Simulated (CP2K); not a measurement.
# Single-point calculation, with input and output: HfO₂

The run: single-point calculation of HfO₂ (Pca2₁, 12 atoms in the cell). Method and program: DFT, PBE, Gaussian and plane waves, basis DZVP-MOLOPT-SR-GTH, GTH potentials (CP2K 2026.2).

The structure derives from a Materials Project entry. The geometry comes from this level: r2SCAN (a point of a series of volumes). It belongs to a series of runs on one base structure; here: volume +6%.

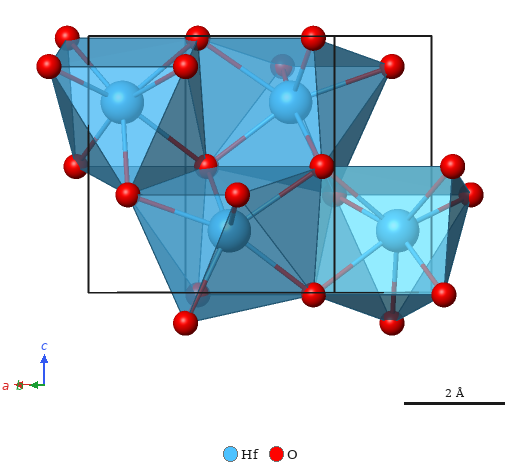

**Figure 1.** The structure (polyhedral view of the cell of the calculation, seen at an oblique angle; polyhedra are completed across the faces of the cell).

Results in brief

| quantity | value |
| --- | --- |
| outcome | converged |
| space group (tolerance 0.01 Å) | Pca2₁ (29) |
| free energy | −8877.7795 eV |
| pressure | −14.09 GPa |
| largest force (length of the vector) | 0.340 eV/Å |
| hardware | 2 threads of Arm Neoverse V1, 24 GiB of memory available, shared host |
| wall time | 69 s (CPU time 1.9 min) |
| peak memory | 0.85 GiB |

Spin–orbit coupling is left out, which matters for Hf. The cell is under a tension of 14.1 GPa at this level, so it is not at its volume of zero pressure.

Input file
```
&GLOBAL
 PROJECT run
 RUN_TYPE ENERGY_FORCE
 PRINT_LEVEL LOW
&END GLOBAL
&FORCE_EVAL
 METHOD QS
 STRESS_TENSOR ANALYTICAL
 &DFT
  BASIS_SET_FILE_NAME BASIS_MOLOPT
  POTENTIAL_FILE_NAME GTH_POTENTIALS
  &QS
   EXTRAPOLATION USE_GUESS
  &END QS
  &MGRID
   CUTOFF 500
   REL_CUTOFF 50
  &END MGRID
  &XC
   &XC_FUNCTIONAL PBE
   &END XC_FUNCTIONAL
  &END XC
  &KPOINTS
   SCHEME MONKHORST-PACK 5 5 5
   SYMMETRY F
   FULL_GRID F
  &END KPOINTS
  &SCF
   ADDED_MOS 18
   EPS_SCF 1e-6
   MAX_SCF 80
   &DIAGONALIZATION
   &END DIAGONALIZATION
   &MIXING
    METHOD BROYDEN_MIXING
    ALPHA 0.3
   &END MIXING
   &SMEAR
    METHOD FERMI_DIRAC
    ELECTRONIC_TEMPERATURE [K] 232
   &END SMEAR
   &PRINT
    &ITERATION_INFO
    &END ITERATION_INFO
   &END PRINT
  &END SCF
 &END DFT
 &SUBSYS
  &CELL
   A 5.34940419 0.00000000 0.00000000
   B 0.00000000 5.12902763 0.00000000
   C -0.00000000 0.00000000 5.15852706
  &END CELL
  &COORD
   SCALED
   Hf 0.03250892 0.26701809 0.24108772
   Hf 0.46749108 0.26701809 0.74108772
   Hf 0.53250892 0.73298191 0.24108772
   Hf 0.96749108 0.73298191 0.74108772
   O 0.36703458 0.07001383 0.38076772
   O 0.13296542 0.07001383 0.88076772
   O 0.73217391 0.46109303 0.49114456
   O 0.76782609 0.46109303 0.99114456
   O 0.26782609 0.53890697 0.99114456
   O 0.23217391 0.53890697 0.49114456
   O 0.86703458 0.92998617 0.38076772
   O 0.63296542 0.92998617 0.88076772
  &END COORD
  &KIND Hf
   BASIS_SET DZVP-MOLOPT-SR-GTH
   POTENTIAL GTH-PBE
  &END KIND
  &KIND O
   BASIS_SET DZVP-MOLOPT-SR-GTH
   POTENTIAL GTH-PBE
  &END KIND
 &END SUBSYS
 &PRINT
  &STRESS_TENSOR
  &END STRESS_TENSOR
  &FORCES
  &END FORCES
 &END PRINT
&END FORCE_EVAL
```

Command:
```bash
cp2k.psmp -i run.inp
```

Output
```
bes07p

 CP2K| version string:                                       CP2K version 2026.2
 CP2K|            -lib tblite libvori libbqb
 CP2K| Input file name                                                   run.inp

 GLOBAL| Force Environment number                                              1
 GLOBAL| Cholesky decomposition library                                ScaLAPACK
 GLOBAL| Direct generalized diagonalization requested                          F
 GLOBAL| Matrix multiplication library                                 ScaLAPACK

 GENERATE|  Preliminary Number of Bonds generated:                             0
 GENERATE|  Achieved consistency in connectivity generation.

 *******************************************************************************
 *******************************************************************************
 **                                                                           **
 **     #####                         ##              ##                      **
 **    ##   ##            ##          ##              ##                      **
 **   ##     ##                       ##            ######                    **
 **   ##     ##  ##   ##  ##   #####  ##  ##   ####   ##    #####    #####    **
 **   ##     ##  ##   ##  ##  ##      ## ##   ##      ##   ##   ##  ##   ##   **
 **   ##  ## ##  ##   ##  ##  ##      ####     ###    ##   ######   ######    **
 **    ##  ###   ##   ##  ##  ##      ## ##      ##   ##   ##       ##        **
 **     #######   #####   ##   #####  ##  ##  ####    ##    #####   ##        **
 **           ##                                                    ##        **
 **                                                                           **
 **                                                ... make the atoms dance   **
 **                                                                           **
 **                      J. Chem. Phys. 152, 194103 (2020)                    **
 **                                                                           **
 *******************************************************************************

 TOTAL NUMBERS AND MAXIMUM NUMBERS

  Total number of            - Atomic kinds:                                   2
                             - Atoms:                                         12
                             - Shell sets:                                    12
                             - Shells:                                        72
                             - Primitive Cartesian functions:                 64
                             - Cartesian basis functions:                    236
                             - Spherical basis functions:                    208

  Maximum angular momentum of- Orbital basis functions:                        3
                             - Local part of the GTH pseudopotential:          2
                             - Non-local part of the GTH pseudopotential:      4

 SCF PARAMETERS         Density guess:                                    ATOMIC
                        --------------------------------------------------------
                        max_scf:                                              80
                        max_scf_history:                                       0
                        max_diis:                                              4
                        --------------------------------------------------------
                        eps_scf:                                        1.00E-06
                        eps_scf_history:                                0.00E+00
                        eps_diis:                                       1.00E-01
                        eps_eigval:                                     1.00E-05
                        --------------------------------------------------------
                        level_shift [a.u.]:                             0.000000
                        added MOs                                        18    0
                        --------------------------------------------------------
                        Mixing method:                            BROYDEN_MIXING
                                                charge density mixing in g-space
                        --------------------------------------------------------
                        Smear method:                                FERMI_DIRAC
                        Electronic temperature [K]:                        232.0
                        Electronic temperature [a.u.]:                  7.35E-04
                        Accuracy threshold:                             1.00E-10
                        --------------------------------------------------------
                        No outer SCF

 Extrapolation method: initial_guess

 Number of electrons:                                                         96
 Number of occupied orbitals:                                                 48
 Number of molecular orbitals:                                                66

 Number of orbital functions:                                                208
 Number of independent orbital functions:                                    208

 SCF WAVEFUNCTION OPTIMIZATION

  ------------------------------------------------------------------------------
     1 NoMix/Diag. 0.30E+00    3.7     1.82746876      -326.2166657153 -3.26E+02
     2 Broy./Diag. 0.30E+00    4.5     0.31683964      -315.1322811969  1.11E+01
     3 Broy./Diag. 0.30E+00    4.5     0.08616553      -326.4663431807 -1.13E+01
     4 Broy./Diag. 0.30E+00    4.3     0.02801133      -327.0140476468 -5.48E-01
     5 Broy./Diag. 0.30E+00    4.3     0.02145178      -325.5886651882  1.43E+00
     6 Broy./Diag. 0.30E+00    4.4     0.00615215      -326.2586757579 -6.70E-01
     7 Broy./Diag. 0.30E+00    4.5     0.00254505      -326.2448045339  1.39E-02
     8 Broy./Diag. 0.30E+00    4.5     0.00003209      -326.2539946545 -9.19E-03
     9 Broy./Diag. 0.30E+00    4.4     0.00006281      -326.2525188458  1.48E-03
    10 Broy./Diag. 0.30E+00    4.5     0.00000364      -326.2524641689  5.47E-05
    11 Broy./Diag. 0.30E+00    4.5     0.00000138      -326.2523881872  7.60E-05
    12 Broy./Diag. 0.30E+00    4.4     0.00000103      -326.2523825324  5.65E-06
    13 Broy./Diag. 0.30E+00    4.5     0.00000016      -326.2523845119 -1.98E-06

  *** SCF run converged in    13 steps ***

  Electronic density on regular grids:        -95.9999999997        0.0000000003
  Core density on regular grids:               95.9999999929       -0.0000000071
  Total charge density on r-space grids:       -0.0000000068
  Total charge density g-space grids:          -0.0000000068

  Overlap energy of the core charge distribution:               0.00000001626016
  Self energy of the core charge distribution:               -622.36429959940847
  Core Hamiltonian energy:                                    156.15595007362791
  Hartree energy:                                             192.61657117705150
  Exchange-correlation energy:                                -52.66060617943224
  Electronic entropic energy:                                  -0.00000000000000
  Fermi energy:                                                 0.34745374164617

  Total energy:                                              -326.25238451190120
  Total energy (extrapolated to T->0):                       -326.25238451190120

 ENERGY| Total FORCE_EVAL ( QS ) energy [hartree]           -326.252381146966286

 FORCES| Atomic forces [hartree/bohr]
 FORCES|   Atom     x               y               z               |f|
 FORCES|      1  2.34977178E-03 -5.90710772E-03 -1.81413448E-03   6.61108409E-03
 FORCES|      2 -2.34942043E-03 -5.90718795E-03 -1.81414448E-03   6.61103366E-03
 FORCES|      3  2.34942639E-03  5.90721436E-03 -1.81420862E-03   6.61107697E-03
 FORCES|      4 -2.34975815E-03  5.90708733E-03 -1.81407531E-03   6.61104480E-03
 FORCES|      5 -1.50651143E-03 -2.39310653E-03 -4.75154500E-04   2.86745660E-03
 FORCES|      6  1.50651907E-03 -2.39310876E-03 -4.75158309E-04   2.86746310E-03
 FORCES|      7 -9.77904075E-04  2.72076452E-03  1.20868890E-04   2.89369404E-03
 FORCES|      8  9.77906553E-04  2.72076609E-03  1.20871880E-04   2.89369649E-03
 FORCES|      9  9.77901722E-04 -2.72077122E-03  1.20864296E-04   2.89369936E-03
 FORCES|     10 -9.77905919E-04 -2.72077121E-03  1.20862250E-04   2.89370068E-03
 FORCES|     11 -1.50651938E-03  2.39311168E-03 -4.75154272E-04   2.86746504E-03
 FORCES|     12  1.50651162E-03  2.39310935E-03 -4.75160574E-04   2.86746006E-03
 FORCES| Sum     1.77518831E-08 -5.76143334E-11 -8.67372323E-03
 FORCES| Total atomic force                                       8.67372323E-03

 STRESS| Analytical stress tensor [bar]
 STRESS|                        x                   y                   z
 STRESS|      x       -1.39826231188E+05   2.46989679819E-02   7.91539527285E-03
 STRESS|      y        2.46989679819E-02  -1.48528823864E+05   2.95778412359E-02
 STRESS|      z        7.91539527285E-03   2.95778412359E-02  -1.34420174765E+05
 STRESS| 1/3 Trace                                            -1.40925076606E+05
 STRESS| Determinant                                          -2.79166852327E+15

 STRESS| Eigenvectors and eigenvalues of the analytical stress tensor [bar]
 STRESS|                        1                   2                   3
 STRESS| Eigenvalues  -1.48528823864E+05  -1.39826231188E+05  -1.34420174765E+05
 STRESS|      x          -0.000002838119      0.999999999995      0.000001464181
 STRESS|      y           0.999999999994      0.000002838116      0.000002096436
 STRESS|      z          -0.000002096432     -0.000001464187      0.999999999997
```

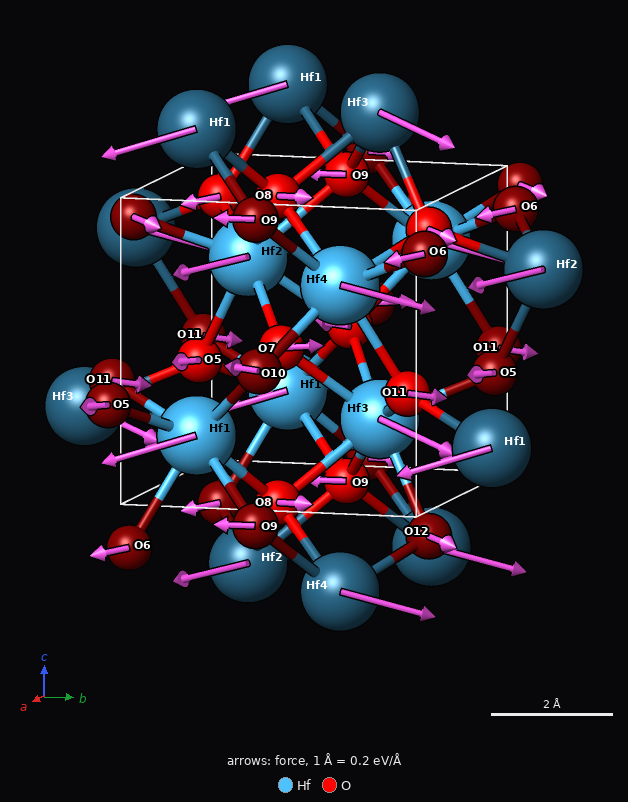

**Figure 2.** Forces on the atoms as pink arrows (ball-and-stick view of the cell of the calculation, seen slightly off an axis; neighbours outside the cell are drawn fainter; atoms are numbered from 1 in the order of the input). The largest act on all 4 Hf atoms (0.34 eV/Å); all 8 O atoms (0.15 eV/Å). The geometry is not a stationary point of this energy.
